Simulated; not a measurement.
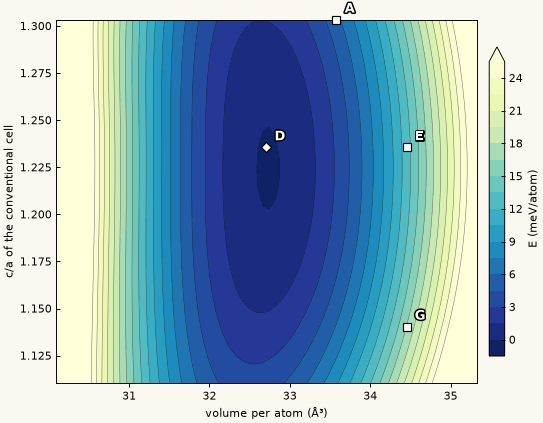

Te (R-3m, No. 166; 1 atom in the cell). The energy is mapped over volume and the cell's shape. Coordinates scanned: (1) volume per atom; (2) c/a of the conventional cell. Nothing is relaxed (symmetry fixes all fractional coordinates). The scan uses a 7 × 7 grid. Points are written as (first, second). Energies: meV/atom, counted from the relaxed crystal. Theory: DFT PBE, scalar-relativistic, plane waves, PAW. Settings: cutoff 420 eV, k-mesh 15×15×15, gaussian smearing 0.15 eV, no spin polarisation.

The picture shows filled contours, one colour for all values above the top of the scale, lettered points. Between grid points the surface is interpolated.

Is G the lowest point of the computed grid?

No. G lies 16.6 meV/atom above the lowest grid point, which is at (32.71 Å³, 1.236).

Rank the lettered points by energy, lowest first.

D (−0.1 meV/atom), A (5.6 meV/atom), E (12.8 meV/atom), G (16.5 meV/atom).

What kind of point is each of D, E, G: minimum, saddle, maximum or slope?

D: minimum; E: on a slope; G: on a slope. (In these two coordinates alone; a stationary point may lie a little off the grid point.)

Cost: the run behind this took 5.4 min of wall time on one thread of Arm Neoverse V2. Launch command: `dft run input.yaml --threads 1 --pin off --max-ram 2048MiB --backend cpu --events-out ev --progress --plain --runs-dir out`. The host was shared with other jobs. The program was a development build.
